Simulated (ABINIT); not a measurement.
# Electronic-structure run of ScAl3 (part 4 of 4)

ScAl3 (Pm-3m, 4 atoms in the cell); Kohn-Sham DFT of a periodic cell, LDA, HGH LDA, no spin polarisation (ABINIT 10.8.3); cutoff 489.81 eV, 7×7×7 k-mesh, fermi-dirac of 0.05 eV. The structure derives from a Materials Project entry.

Geometry of the input (Å; fractional positions):
```
4.0878  0.0000  0.0000
0.0000  4.0878  0.0000
0.0000  0.0000  4.0878
Sc 0.0000  0.0000  0.0000
Al 0.5000  0.5000  0.0000
Al 0.0000  0.5000  0.5000
Al 0.5000  0.0000  0.5000
```

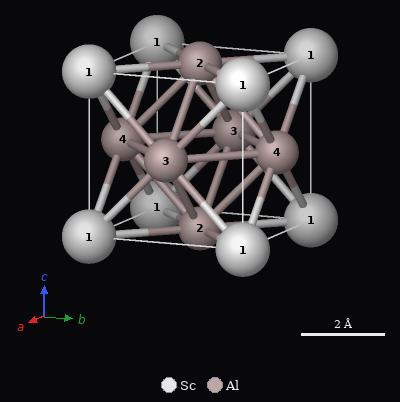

The structure (ball-and-stick view of the cell of the calculation, seen slightly off an axis; atoms are numbered from 1 in the order of the input).

The program's output, continued
```
  -0.04367    0.16694    0.16694    0.19621    0.29146    0.29146    0.33867    0.33867
   0.36324    0.42219    0.45002    0.45002    0.47375    0.51897    0.52238    0.52238
 kpt#  33, nband= 16, wtk=  1.00000, kpt=  0.1786  0.1786  0.1786 (reduced coord)
  -0.03263    0.15713    0.15713    0.18472    0.28827    0.28827    0.34827    0.34827
   0.36790    0.41280    0.44878    0.44878    0.47666    0.51629    0.51629    0.52864
 kpt#  34, nband= 16, wtk=  1.00000, kpt=  0.2143  0.2143  0.2143 (reduced coord)
  -0.01937    0.14897    0.14897    0.17540    0.27616    0.27616    0.36457    0.36457
   0.36844    0.38625    0.44989    0.44989    0.50108    0.51333    0.51333    0.54046
 kpt#  35, nband= 16, wtk=  1.00000, kpt=  0.2500  0.2500  0.2500 (reduced coord)
  -0.00406    0.14244    0.14244    0.16856    0.26139    0.26139    0.34324    0.38059
   0.38059    0.38277    0.45132    0.45132    0.51701    0.51701    0.51815    0.55442
 kpt#  36, nband= 16, wtk=  1.00000, kpt=  0.2857  0.2857  0.2857 (reduced coord)
   0.01310    0.13748    0.13748    0.16430    0.24634    0.24634    0.31151    0.38494
   0.39317    0.39317    0.45171    0.45171    0.51108    0.52972    0.52972    0.57054
 kpt#  37, nband= 16, wtk=  1.00000, kpt=  0.3214  0.3214  0.3214 (reduced coord)
   0.03185    0.13399    0.13399    0.16260    0.23223    0.23223    0.28103    0.38461
   0.40148    0.40148    0.45148    0.45148    0.49026    0.55145    0.55145    0.58879
 kpt#  38, nband= 16, wtk=  1.00000, kpt=  0.3571  0.3571  0.3571 (reduced coord)
   0.05185    0.13182    0.13182    0.16304    0.21965    0.21965    0.25263    0.37865
   0.40604    0.40604    0.45144    0.45144    0.47121    0.58011    0.58011    0.60919
 kpt#  39, nband= 16, wtk=  1.00000, kpt=  0.3929  0.3929  0.3929 (reduced coord)
   0.07275    0.13076    0.13076    0.16456    0.20911    0.20911    0.22724    0.36668
   0.40834    0.40834    0.45226    0.45226    0.46016    0.61329    0.61329    0.63169
 kpt#  40, nband= 16, wtk=  1.00000, kpt=  0.4286  0.4286  0.4286 (reduced coord)
   0.09408    0.13042    0.13042    0.16404    0.20101    0.20101    0.20693    0.35211
   0.40885    0.40885    0.45261    0.45261    0.45580    0.64877    0.64877    0.65615
 kpt#  41, nband= 16, wtk=  1.00000, kpt=  0.4643  0.4643  0.4643 (reduced coord)
   0.11512    0.13050    0.13050    0.15550    0.19588    0.19588    0.19627    0.34044
   0.40917    0.40917    0.45351    0.45351    0.45406    0.68220    0.68317    0.68319
 kpt#  42, nband= 16, wtk=  1.00000, kpt=  0.5000  0.5000  0.5000 (reduced coord)
   0.13065    0.13065    0.13065    0.14320    0.19411    0.19411    0.19411    0.33600
   0.40985    0.40985    0.45460    0.45460    0.45460    0.70235    0.70395    0.70429
 kpt#  43, nband= 16, wtk=  1.00000, kpt=  0.4545  0.5000  0.4545 (reduced coord)
   0.11514    0.12781    0.13186    0.15677    0.19476    0.19480    0.19872    0.34078
   0.40900    0.40909    0.45345    0.45352    0.45404    0.67674    0.68300    0.69157
 kpt#  44, nband= 16, wtk=  1.00000, kpt=  0.4091  0.5000  0.4091 (reduced coord)
   0.09540    0.11986    0.13557    0.16992    0.19686    0.19764    0.21361    0.35321
   0.40865    0.40933    0.45157    0.45363    0.45540    0.63754    0.65309    0.66203
 kpt#  45, nband= 16, wtk=  1.00000, kpt=  0.3636  0.5000  0.3636 (reduced coord)
   0.07686    0.10810    0.14182    0.17882    0.20031    0.20396    0.23695    0.36839
   0.40855    0.40953    0.44917    0.45463    0.46003    0.59736    0.62377    0.63004
 kpt#  46, nband= 16, wtk=  1.00000, kpt=  0.3182  0.5000  0.3182 (reduced coord)
   0.06007    0.09446    0.15045    0.18667    0.20512    0.21414    0.26418    0.38047
   0.40722    0.40811    0.44495    0.45324    0.47237    0.55870    0.59808    0.59943
 kpt#  47, nband= 16, wtk=  1.00000, kpt=  0.2727  0.5000  0.2727 (reduced coord)
   0.04533    0.08059    0.16147    0.19502    0.21136    0.22789    0.29301    0.38661
   0.40364    0.40714    0.43890    0.45153    0.49380    0.52340    0.57383    0.57862
 kpt#  48, nband= 16, wtk=  1.00000, kpt=  0.2273  0.5000  0.2273 (reduced coord)
   0.03273    0.06766    0.17465    0.20424    0.21884    0.24473    0.32103    0.38798
   0.39543    0.40448    0.42817    0.44731    0.49417    0.52065    0.55584    0.56635
 kpt#  49, nband= 16, wtk=  1.00000, kpt=  0.1818  0.5000  0.1818 (reduced coord)
   0.02236    0.05640    0.18975    0.21425    0.22745    0.26430    0.34533    0.38385
   0.38733    0.40097    0.41045    0.44195    0.47437    0.54254    0.54809    0.56186
 kpt#  50, nband= 16, wtk=  1.00000, kpt=  0.1364  0.5000  0.1364 (reduced coord)
   0.01426    0.04728    0.20631    0.22455    0.23680    0.28580    0.36061    0.37007
   0.38495    0.38705    0.39690    0.43982    0.46374    0.53704    0.55044    0.56329
 kpt#  51, nband= 16, wtk=  1.00000, kpt=  0.0909  0.5000  0.0909 (reduced coord)
   0.00845    0.04058    0.22314    0.23403    0.24583    0.30816    0.35635    0.36289
   0.36338    0.38001    0.39269    0.44457    0.45805    0.51572    0.56039    0.56755
 kpt#  52, nband= 16, wtk=  1.00000, kpt=  0.0455  0.5000  0.0455 (reduced coord)
   0.00496    0.03650    0.23768    0.24129    0.25335    0.32947    0.34340    0.34593
   0.36009    0.37177    0.39046    0.45166    0.45545    0.49842    0.57299    0.57492
 kpt#  53, nband= 16, wtk=  1.00000, kpt=  0.0000  0.5000  0.0000 (reduced coord)
   0.00379    0.03513    0.24392    0.24392    0.25623    0.33530    0.34186    0.34186
   0.35800    0.36335    0.38942    0.45419    0.45419    0.49188    0.57498    0.58283

== END DATASET(S) ==============================================================
================================================================================

 -outvars: echo values of variables after computation  --------
            acell      1.8897261259E+00  1.8897261259E+00  1.8897261259E+00 Bohr
           etotal1    -8.1425627317E+00
            fcart1    -0.0000000000E+00 -0.0000000000E+00 -0.0000000000E+00
                      -0.0000000000E+00 -0.0000000000E+00 -0.0000000000E+00
                      -0.0000000000E+00 -0.0000000000E+00 -0.0000000000E+00
                      -0.0000000000E+00 -0.0000000000E+00 -0.0000000000E+00
            rprim      4.0878065700E+00  0.0000000000E+00  0.0000000000E+00
                       0.0000000000E+00  4.0878065700E+00  0.0000000000E+00
                       0.0000000000E+00  0.0000000000E+00  4.0878065700E+00
           strten1     2.7816432646E-04  2.7816432646E-04  2.7816432646E-04
                       0.0000000000E+00  0.0000000000E+00  0.0000000000E+00
           xangst      0.0000000000E+00  0.0000000000E+00  0.0000000000E+00
                       2.0439032850E+00  2.0439032850E+00  0.0000000000E+00
                       0.0000000000E+00  2.0439032850E+00  2.0439032850E+00
                       2.0439032850E+00  0.0000000000E+00  2.0439032850E+00
             xred      0.0000000000E+00  0.0000000000E+00  0.0000000000E+00
                       5.0000000000E-01  5.0000000000E-01  0.0000000000E+00
                       0.0000000000E+00  5.0000000000E-01  5.0000000000E-01
                       5.0000000000E-01  0.0000000000E+00  5.0000000000E-01
 Calculation completed.
```

Key numbers

- outcome: converged
- space group (tolerance 0.01 Å): Pm-3m (221)
- electrons treated: 12
- free energy: −221.5704 eV
- Fermi energy: 8.257 eV
- gap on the k-point mesh: none (metallic)
- pressure: −8.18 GPa
- largest force (length of the vector): under 0.001 eV/Å
- hardware: 1 thread of Intel Xeon (Sapphire Rapids), 16 GiB of memory available, shared host
- wall time: 26 s
- peak memory: 0.1 GiB

The cell is under a tension of 8.2 GPa at this level, so it is not at its volume of zero pressure.
